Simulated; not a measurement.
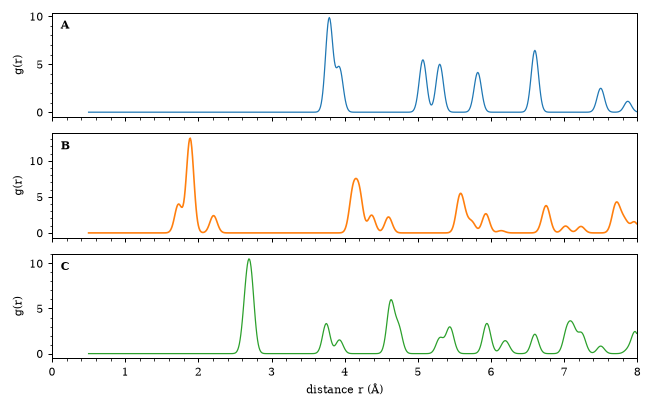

Calculated partial radial distribution functions of WO3, each distance broadened by a Gaussian of σ = 0.05 Å. Basis of the simulation: a calculation's input that goes back to an entry of the Crystallography Open Database (an earlier step may have relaxed or displaced it).

```cif
data_structure
_symmetry_space_group_name_H-M 'P 1'
_symmetry_Int_Tables_number 1
_cell_length_a 5.3031
_cell_length_b 5.3031
_cell_length_c 3.9348
_cell_angle_alpha 90.000
_cell_angle_beta 90.000
_cell_angle_gamma 90.000
_cell_volume 110.66
loop_
_atom_site_label
_atom_site_type_symbol
_atom_site_fract_x
_atom_site_fract_y
_atom_site_fract_z
_atom_site_occupancy
W1 W 0.00000 0.50000 0.93360 1
W2 W 0.50000 0.00000 0.06640 1
O1 O 0.75000 0.25000 0.00000 1
O2 O 0.25000 0.25000 0.00000 1
O3 O 0.25000 0.75000 0.00000 1
O4 O 0.75000 0.75000 0.00000 1
O5 O 0.00000 0.50000 0.49400 1
O6 O 0.50000 0.00000 0.50600 1
```

> Which pair of elements belongs to which panel?

panel A is W–W (first distance 3.79 Å); panel B is W–O (first distance 1.73 Å); panel C is O–O (first distance 2.65 Å).

> Tabulate the first and second shells, merging distances less than 0.12 Å apart and averaging over sites.

```csv
pair,first shell (Å),neighbours in it,second shell (Å),neighbours in the second
W–W,3.79,4 W per W,3.93,2
W–O,1.73,1 O per W,1.89,4
O–O,2.65–2.73,8 O per O,3.75,4
```

Run time: the PBE single point behind this (16 atoms in its input) took 4.1 s (wall time) on 4 threads (processor not recorded). Command: `dft run input.yaml --threads 4 --pin off --max-ram 5120MiB --backend cpu --events-out ev --progress --plain --runs-dir out`. The program was a development build.
